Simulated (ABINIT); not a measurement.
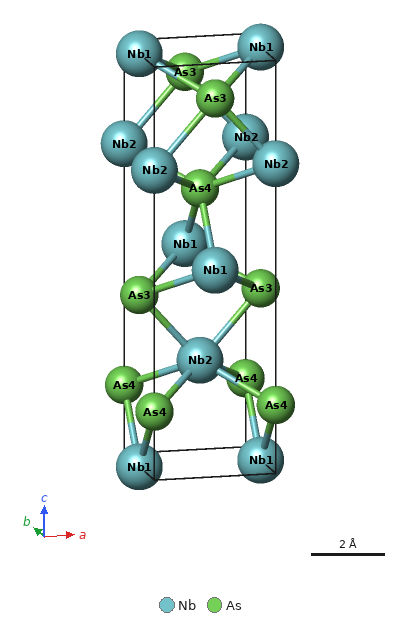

Figure 1. The starting structure (ball-and-stick view of the cell 2 times as large as that of the calculation, set on its symmetry axes, seen slightly off an axis; atoms are numbered from 1 in the order of the input). Near neighbours in the crystal (not all of them lie inside the picture): Nb has 6 As at 2.60 to 2.63 Å; As has 6 Nb at 2.60 to 2.63 Å.

## Geometry relaxation, with input and output: NbAs (part 1 of 4)

The run: geometry relaxation of NbAs (4 atoms in the cell). Method and program: Kohn-Sham DFT of a periodic cell, LDA, JTH PAW LDA v2.0, no spin polarisation (ABINIT 10.8.3).

The structure derives from an entry of the Crystallography Open Database.

Input file
```
pp_dirpath "./"
pseudos "Nb.LDA_PW-JTH.xml, As.LDA_PW-JTH.xml"

acell 3*1.0 Angstrom
rprim
    -1.7258500000     1.7258500000     5.8400000000
     1.7258500000    -1.7258500000     5.8400000000
     1.7258500000     1.7258500000    -5.8400000000
ntypat 2
znucl 41 33
natom 4
typat 1 1 2 2
xcart
     0.0000000000     1.7258500000     0.0000000000
     0.0000000000     0.0000000000     8.7600000000
     0.0000000000     1.7258500000     4.8588800000
     0.0000000000     0.0000000000     1.9388800000 Angstrom
chkprim 0
chksymtnons 0
tolsym 1.0e-6

ecut 16.0
pawecutdg 32.0

kptopt 1
ngkpt 7 7 7
nshiftk 1
shiftk 0.0 0.0 0.0

ixc 7

nband 34
occopt 3
tsmear 0.05 eV

nstep 100
tolvrs 1.0e-9

iomode 3
prtwf 0
prtden 0
prteig 0
prtebands 0
enunit 2

ionmov 2
ntime 60
tolmxf 0.0005
optcell 2
dilatmx 1.08
ecutsm 0.5
```

Command:
```bash
abinit run.abi > log 2>&1
```

The program's output
```
.Version 10.8.3 of ABINIT
 Symmetries : space group I4_1 m d (#109); Bravais tI (body-center tetrag.)
================================================================================
 Values of the parameters that define the memory need of the present run
     intxc =       0    ionmov =       2      iscf =      17    lmnmax =      18
     lnmax =       6     mgfft =      48  mpssoang =       3    mqgrid =    3001
     natom =       4  nloc_mem =       2    nspden =       1   nspinor =       1
    nsppol =       1      nsym =       8    n1xccc =       1    ntypat =       2
    occopt =       3   xclevel =       1
       mpw =        1825          nfft =      110592          nkpt =          40
 PAW method is used; the additional fine FFT grid is defined by:
   mgfftf=        72    nfftf =    373248
================================================================================
================================================================================

--------------------------------------------------------------------------------
------------- Echo of variables that govern the present computation ------------
--------------------------------------------------------------------------------
 -outvars: echo values of preprocessed input variables --------
            acell      1.8897261259E+00  1.8897261259E+00  1.8897261259E+00 Bohr
              amu      9.29063800E+01  7.49215900E+01
          chkprim           0
      chksymtnons           0
          dilatmx      1.08000000E+00
             ecut      1.60000000E+01 Hartree
           ecutsm      5.00000000E-01 Hartree
           enunit           2
           ionmov           2
              ixc           7
         kptrlatt        7    0    0      0    7    0      0    0    7
          kptrlen      4.56593737E+01
            natom           4
            nband          34
            ngfft          48      48      48
          ngfftdg          72      72      72
             nkpt          40
            nstep         100
             nsym           8
            ntime          60
           ntypat           2
           occopt           3
          optcell           2
        pawecutdg      3.20000000E+01 Hartree
           prtden           0
        prtebands           0
           prteig           0
            prtwf           0
            rprim     -1.7258500000E+00  1.7258500000E+00  5.8400000000E+00
                       1.7258500000E+00 -1.7258500000E+00  5.8400000000E+00
                       1.7258500000E+00  1.7258500000E+00 -5.8400000000E+00
          spgroup         109
           tolmxf      5.00000000E-04
           tolsym      1.00000000E-06
           tolvrs      1.00000000E-09
           tsmear      1.83746611E-03 Hartree
            typat      1  1  2  2
           useylm           1
           xangst      2.1697024298E-17  1.7258500000E+00  3.2418512319E-16
                      -1.0118186777E-16  1.6319076881E-17  8.7600000000E+00
                       1.3919796895E-16  1.7258500000E+00  4.8588800000E+00
                      -3.5185405916E-17  1.6402441532E-17  1.9388800000E+00
            xcart      4.1001433671E-17  3.2613838344E+00  6.1262109692E-16
                      -1.9120601899E-16  3.0838585933E-17  1.6554000863E+01
                       2.6304603860E-16  3.2613838344E+00  9.1819524787E+00
                      -6.6490780810E-17  3.0996122292E-17  3.6639521910E+00
             xred      5.0000000000E-01  2.3619434322E-17  5.0000000000E-01
                       7.5000000000E-01  7.5000000000E-01 -2.4585795663E-17
                       9.1600000000E-01  4.1600000000E-01  5.0000000000E-01
                       1.6600000000E-01  1.6600000000E-01 -5.4416561066E-18
            znucl       41.00000   33.00000

================================================================================

 chkinp: Checking input parameters for consistency.

================================================================================
== DATASET  1 ==================================================================

--- !DatasetInfo
iteration_state: {dtset: 1, }
dimensions: {natom: 4, nkpt: 40, mband: 34, nsppol: 1, nspinor: 1, nspden: 1, mpw: 1825, }
cutoff_energies: {ecut:  16.0, pawecutdg:  32.0, }
electrons: {nelect:   5.60000000E+01, charge:   0.00000000E+00, occopt:   3.00000000E+00, tsmear:   1.83746611E-03, }
meta: {optdriver: 0, ionmov: 2, optcell: 2, iscf: 17, paral_kgb: 0, }
...

 Exchange-correlation functional for the present dataset will be:
  LDA: Perdew-Wang 92 LSD fit to Ceperley-Alder data - ixc=7
  J.P.Perdew and Y.Wang, PRB 45, 13244 (1992)

 Real(R)+Recip(G) space primitive vectors, cartesian coordinates (Bohr,Bohr^-1):
 R(1)= -3.2613838  3.2613838 11.0360006  G(1)=  0.0000000  0.1533092  0.0453063
 R(2)=  3.2613838 -3.2613838 11.0360006  G(2)=  0.1533092  0.0000000  0.0453063
 R(3)=  3.2613838  3.2613838-11.0360006  G(3)=  0.1533092  0.1533092  0.0000000
 Unit cell volume ucvol=  4.6954318E+02 bohr^3
 Angles (23,13,12)=  1.48353918E+02  1.48353918E+02  4.53631816E+01 degrees

 Coarse grid specifications (used for wave-functions):

 getcut: wavevector=  0.0000  0.0000  0.0000  ngfft=  48  48  48
         ecut(hartree)=     18.662   => boxcut(ratio)=   2.06622

 Fine grid specifications (used for densities):

 getcut: wavevector=  0.0000  0.0000  0.0000  ngfft=  72  72  72
         ecut(hartree)=     37.325   => boxcut(ratio)=   2.18960

--- Pseudopotential description ------------------------------------------------
- pspini: atom type   1  psp file is ./Nb.LDA_PW-JTH.xml
 Pseudopotential format is: paw10
 basis_size (lnmax)=  6 (lmn_size= 18), orbitals=   0   0   1   1   2   2
 Spheres core radius: rc_sph= 2.22094190
 Shapefunction is BESSEL type: shapef(r,l)=aa(1,l)*jl(q(1,l)*r)+aa(2,l)*jl(q(2,l)*r)
 Radius for shape functions =  1.90969629
 Compensation charge density is not taken into account in XC energy/potential

- pspini: atom type   2  psp file is ./As.LDA_PW-JTH.xml
 Pseudopotential format is: paw10
 basis_size (lnmax)=  6 (lmn_size= 18), orbitals=   0   0   1   1   2   2
 Spheres core radius: rc_sph= 2.10391912
 Shapefunction is BESSEL type: shapef(r,l)=aa(1,l)*jl(q(1,l)*r)+aa(2,l)*jl(q(2,l)*r)
 Radius for shape functions =  1.70360438
 Compensation charge density is not taken into account in XC energy/potential

   4.20965343E+03                                ecore*ucvol(ha*bohr**3)
--------------------------------------------------------------------------------

================================================================================

=== [ionmov= 2] Broyden-Fletcher-Goldfarb-Shanno method (forces)
================================================================================

--- Iteration: ( 1/60) Internal Cycle: (1/1)
--------------------------------------------------------------------------------

---SELF-CONSISTENT-FIELD CONVERGENCE--------------------------------------------

--- !BeginCycle
iteration_state: {dtset: 1, itime: 1, icycle: 1, }
solver: {iscf: 17, nstep: 100, nline: 4, wfoptalg: 10, }
tolerances: {tolvrs: 1.00E-09, }
...

     iter   Etot(hartree)      deltaE(h)  residm     nres2
 ETOT  1  -342.08363250264    -3.421E+02 2.149E+00 4.587E+01
 ETOT  2  -343.83283642381    -1.749E+00 4.150E-02 1.118E+01
 ETOT  3  -343.82561561319     7.221E-03 1.135E-02 3.299E+00
 ETOT  4  -343.82534289603     2.727E-04 1.051E-02 1.888E-01
 ETOT  5  -343.82512977242     2.131E-04 3.305E-03 2.087E-02
 ETOT  6  -343.82513176540    -1.993E-06 1.328E-03 3.059E-03
 ETOT  7  -343.82513167021     9.519E-08 3.729E-04 4.113E-04
 ETOT  8  -343.82513108782     5.824E-07 4.424E-04 8.943E-06
 ETOT  9  -343.82513109773    -9.912E-09 1.363E-04 2.369E-06
 ETOT 10  -343.82513109654     1.195E-09 2.355E-04 8.941E-08
 ETOT 11  -343.82513109654    -6.594E-12 2.523E-04 1.090E-09
 ETOT 12  -343.82513109654     2.956E-12 4.000E-04 1.262E-10

 At SCF step   12       nres2   =  1.26E-10 < tolvrs=  1.00E-09 =>converged.

 Cartesian components of stress tensor (hartree/bohr^3)
  sigma(1 1)=  2.07326023E-04  sigma(3 2)=  0.00000000E+00
  sigma(2 2)=  2.07326023E-04  sigma(3 1)=  0.00000000E+00
  sigma(3 3)=  1.49174788E-04  sigma(2 1)=  0.00000000E+00

--- !ResultsGS
iteration_state: {dtset: 1, itime: 1, icycle: 1, }
comment   : Summary of ground state results
lattice_vectors:
- [ -3.2613838,   3.2613838,  11.0360006, ]
- [  3.2613838,  -3.2613838,  11.0360006, ]
- [  3.2613838,   3.2613838, -11.0360006, ]
lattice_lengths: [  11.96104,   11.96104,   11.96104, ]
lattice_angles: [148.354, 148.354,  45.363, ] # degrees, (23, 13, 12)
lattice_volume:   4.6954318E+02
convergence: {deltae:  2.956E-12, res2:  1.262E-10, residm:  4.000E-04, diffor: null, }
etotal    :  -3.43825131E+02
entropy   :   0.00000000E+00
fermie    :   4.22963903E-01
cartesian_stress_tensor: # hartree/bohr^3
- [  2.07326023E-04,   0.00000000E+00,   0.00000000E+00, ]
- [  0.00000000E+00,   2.07326023E-04,   0.00000000E+00, ]
- [  0.00000000E+00,   0.00000000E+00,   1.49174788E-04, ]
pressure_GPa:  -5.5295E+00
xred      :
- [  5.0000E-01,   2.3619E-17,   5.0000E-01, Nb]
- [  7.5000E-01,   7.5000E-01,  -2.4586E-17, Nb]
- [  9.1600E-01,   4.1600E-01,   5.0000E-01, As]
- [  1.6600E-01,   1.6600E-01,  -5.4417E-18, As]
cartesian_forces: # hartree/bohr
- [  1.88654421E-18,   1.51820738E-19,  -5.46996226E-03, ]
- [  1.51820738E-19,   1.51820738E-19,  -5.46996226E-03, ]
- [ -2.95034018E-18,  -1.21561670E-18,   5.46996226E-03, ]
- [  9.11975223E-19,   9.11975223E-19,   5.46996226E-03, ]
force_length_stats: {min:   5.46996226E-03, max:   5.46996226E-03, mean:   5.46996226E-03, }
...

 Integrated electronic density in atomic spheres:
 ------------------------------------------------
 Atom  Sphere_radius  Integrated_density
    1        2.22094         10.14650171
    2        2.22094         10.14650171
    3        2.10392         12.81388782
    4        2.10392         12.81388782

---OUTPUT-----------------------------------------------------------------------

 Cartesian coordinates (xcart) [bohr]
  4.10014336705874E-17  3.26138383439795E+00  6.12621096923807E-16
 -1.91206018992155E-16  3.08385859328767E-17  1.65540008629522E+01
  2.63046038595619E-16  3.26138383439795E+00  9.18195247865081E+00
 -6.64907808095470E-17  3.09961222924269E-17  3.66395219100008E+00
 Reduced coordinates (xred)
  5.00000000000000E-01  2.36194343222965E-17  5.00000000000000E-01
  7.50000000000000E-01  7.50000000000000E-01 -2.45857956625461E-17
  9.16000000000000E-01  4.16000000000000E-01  5.00000000000000E-01
  1.66000000000000E-01  1.66000000000000E-01 -5.44165610664353E-18
 Cartesian forces (fcart) [Ha/bohr]; max,rms= 5.46996E-03 3.15808E-03 (free atoms)
  1.88654421420988E-18  1.51820738233069E-19 -5.46996226420851E-03
  1.51820738233069E-19  1.51820738233069E-19 -5.46996226420851E-03
 -2.95034017571591E-18 -1.21561669973911E-18  5.46996226420851E-03
  9.11975223272970E-19  9.11975223272970E-19  5.46996226420851E-03
 Gradient of E wrt nuclear positions in reduced coordinates (gred)
  6.03665066946824E-02  6.03665066946824E-02 -6.03665066946824E-02
  6.03665066946824E-02  6.03665066946824E-02 -6.03665066946824E-02
 -6.03665066946824E-02 -6.03665066946824E-02  6.03665066946824E-02
 -6.03665066946824E-02 -6.03665066946824E-02  6.03665066946824E-02
 Scale of Primitive Cell (acell) [bohr]
  1.88972612590778E+00  1.88972612590778E+00  1.88972612590778E+00
 Real space primitive translations (rprimd) [bohr]
 -3.26138383439795E+00  3.26138383439795E+00  1.10360005753014E+01
  3.26138383439795E+00 -3.26138383439795E+00  1.10360005753014E+01
  3.26138383439795E+00  3.26138383439795E+00 -1.10360005753014E+01
 Unitary Cell Volume (ucvol) [Bohr^3]=  4.69543177079240E+02
 Angles (23,13,12)= [degrees]
  1.48353918339733E+02  1.48353918339733E+02  4.53631815555825E+01
 Lengths [Bohr]
  1.19610433377945E+01  1.19610433377945E+01  1.19610433377945E+01
 Stress tensor in cartesian coordinates (strten) [Ha/bohr^3]
  2.07326022519438E-04  0.00000000000000E+00  0.00000000000000E+00
  0.00000000000000E+00  2.07326022519428E-04  0.00000000000000E+00
  0.00000000000000E+00  0.00000000000000E+00  1.49174788052028E-04
 Total energy (etotal) [Ha]= -3.43825131096541E+02

--- Iteration: ( 2/60) Internal Cycle: (1/1)
--------------------------------------------------------------------------------

---SELF-CONSISTENT-FIELD CONVERGENCE--------------------------------------------

--- !BeginCycle
iteration_state: {dtset: 1, itime: 2, icycle: 1, }
solver: {iscf: 17, nstep: 100, nline: 4, wfoptalg: 10, }
tolerances: {tolvrs: 1.00E-09, }
...

     iter   Etot(hartree)      deltaE(h)  residm     nres2
 ETOT  1  -343.83737691297    -3.438E+02 8.157E+00 7.952E+00
 ETOT  2  -343.82733395702     1.004E-02 1.854E-02 4.411E-01
 ETOT  3  -343.82646027947     8.737E-04 1.491E-03 8.541E-02
 ETOT  4  -343.82636773817     9.254E-05 1.751E-03 5.395E-03
 ETOT  5  -343.82636970872    -1.971E-06 6.753E-04 2.088E-03
 ETOT  6  -343.82636874995     9.588E-07 3.583E-04 1.087E-04
 ETOT  7  -343.82636893444    -1.845E-07 3.134E-04 1.486E-05
 ETOT  8  -343.82636891578     1.866E-08 1.451E-04 1.198E-06
 ETOT  9  -343.82636891162     4.158E-09 1.067E-04 8.507E-08
 ETOT 10  -343.82636891021     1.414E-09 5.710E-05 2.240E-09
 ETOT 11  -343.82636891004     1.679E-10 3.982E-05 3.539E-10

 At SCF step   11       nres2   =  3.54E-10 < tolvrs=  1.00E-09 =>converged.

 Cartesian components of stress tensor (hartree/bohr^3)
  sigma(1 1)=  9.99197004E-05  sigma(3 2)=  0.00000000E+00
  sigma(2 2)=  9.99197004E-05  sigma(3 1)=  0.00000000E+00
  sigma(3 3)=  7.18529003E-05  sigma(2 1)=  0.00000000E+00

--- !ResultsGS
iteration_state: {dtset: 1, itime: 2, icycle: 1, }
comment   : Summary of ground state results
lattice_vectors:
- [ -3.2410987,   3.2410987,  10.9866118, ]
- [  3.2410987,  -3.2410987,  10.9866118, ]
- [  3.2410987,   3.2410987, -10.9866118, ]
lattice_lengths: [  11.90441,   11.90441,   11.90441, ]
lattice_angles: [148.402, 148.402,  45.292, ] # degrees, (23, 13, 12)
lattice_volume:   4.6164517E+02
convergence: {deltae:  1.679E-10, res2:  3.539E-10, residm:  3.982E-05, diffor: null, }
etotal    :  -3.43826369E+02
entropy   :   0.00000000E+00
fermie    :   4.32210618E-01
cartesian_stress_tensor: # hartree/bohr^3
- [  9.99197004E-05,   0.00000000E+00,   0.00000000E+00, ]
- [  0.00000000E+00,   9.99197004E-05,   0.00000000E+00, ]
- [  0.00000000E+00,   0.00000000E+00,   7.18529003E-05, ]
pressure_GPa:  -2.6645E+00
xred      :
- [  4.9975E-01,  -2.4782E-04,   5.0000E-01, Nb]
- [  7.4975E-01,   7.4975E-01,  -2.4527E-17, Nb]
- [  9.1625E-01,   4.1625E-01,   5.0000E-01, As]
- [  1.6625E-01,   1.6625E-01,  -5.1741E-18, As]
cartesian_forces: # hartree/bohr
- [ -7.96047706E-19,   7.13140322E-20,  -4.38150541E-03, ]
- [  1.14176798E-18,   2.74406245E-19,  -4.38150541E-03, ]
- [ -6.06541007E-19,   2.60820731E-19,   4.38150541E-03, ]
- [  2.60820731E-19,  -6.06541007E-19,   4.38150541E-03, ]
force_length_stats: {min:   4.38150541E-03, max:   4.38150541E-03, mean:   4.38150541E-03, }
...

 Integrated electronic density in atomic spheres:
 ------------------------------------------------
 Atom  Sphere_radius  Integrated_density
    1        2.22094         10.16097694
    2        2.22094         10.16097694
    3        2.10392         12.83409441
    4        2.10392         12.83409441

---OUTPUT-----------------------------------------------------------------------
```

Timing: a run of the LDA cell relaxation behind this (4 atoms in its input) took 18 min of wall time on one thread of Arm Neoverse V2. The host was shared with other jobs.
